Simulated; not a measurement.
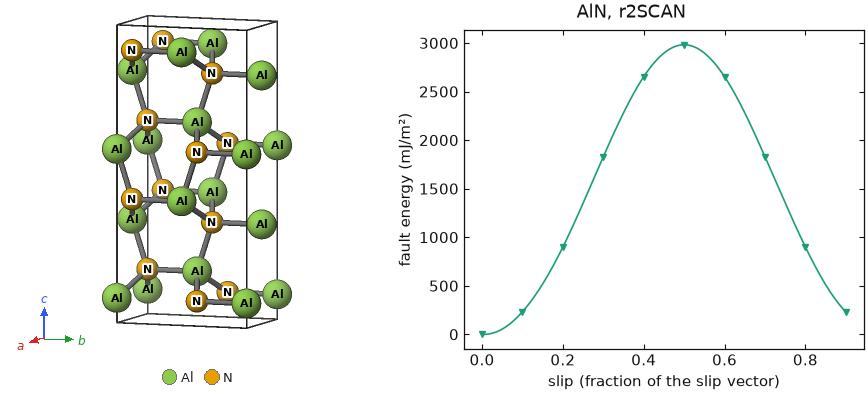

Calculation: rigid slide of a crystal across a plane by tilting cell vector c, one fault a cell, unrelaxed, by plane-wave density functional theory with PAW datasets, free energies less that of the undisturbed cell; scalar-relativistic. Level: r2SCAN, no spin polarisation.

- wave cutoff: 500 eV
- k mesh: 7×5×2
- occupations: Gaussian
- smearing width: 0.05 eV
- k shift: (0, 0, 0) (mesh steps)
- start: relaxed
- height of the cut: 0 (fraction of cell vector c)
- slip vector: (1, 0) (multiples of cell vectors a and b)

Starting cell:
```yaml
crystal:
  lattice:
    - [1.55333, -2.69045, 0.00000]
    - [0.00000, 0.00000, -4.97840]
    - [9.32000, 5.38090, 0.00000]
  atoms:
    - { symbol: Al, position: [0.50000, 0.99831, 0.83333] }
    - { symbol: Al, position: [0.00000, 0.99831, 0.08333] }
    - { symbol: Al, position: [0.50000, 0.99831, 0.33333] }
    - { symbol: Al, position: [0.00000, 0.99831, 0.58333] }
    - { symbol: Al, position: [0.00000, 0.49831, 0.91667] }
    - { symbol: Al, position: [0.50000, 0.49831, 0.16667] }
    - { symbol: Al, position: [0.00000, 0.49831, 0.41667] }
    - { symbol: Al, position: [0.50000, 0.49831, 0.66667] }
    - { symbol: N, position: [0.50000, 0.61669, 0.83333] }
    - { symbol: N, position: [0.00000, 0.61669, 0.08333] }
    - { symbol: N, position: [0.50000, 0.61669, 0.33333] }
    - { symbol: N, position: [0.00000, 0.61669, 0.58333] }
    - { symbol: N, position: [0.00000, 0.11669, 0.91667] }
    - { symbol: N, position: [0.50000, 0.11669, 0.16667] }
    - { symbol: N, position: [0.00000, 0.11669, 0.41667] }
    - { symbol: N, position: [0.50000, 0.11669, 0.66667] }
```

Caption: Fault energy against slip for AlN, space group P6_3mc (No. 186). The cell is drawn beside the plot.

The points at slip 0.6, 0.7, 0.8 and 0.9 follow from computed ones by symmetry.

The highest fault energy among the points, a lower bound to the barrier to rigid slip along this vector, is 2980 mJ/m² at slip 0.5; no local minimum, hence no metastable fault, shows among the points. The spacing at cut is 1.79 Å.

Caveats: odd k mesh can miss points on the zone edge.

Run times: 6 of the runs behind this (r2SCAN single point; inputs of 16 atoms) needed 18 to 21 s of wall time each (median 20 s), on 2 threads of Arm Neoverse V1. Launch command: `dft run input.yaml --threads 2 --pin off --max-ram 5120MiB --backend cpu --events-out ev --progress --plain --runs-dir out`. The hosts were shared with other jobs. The program was a development build.
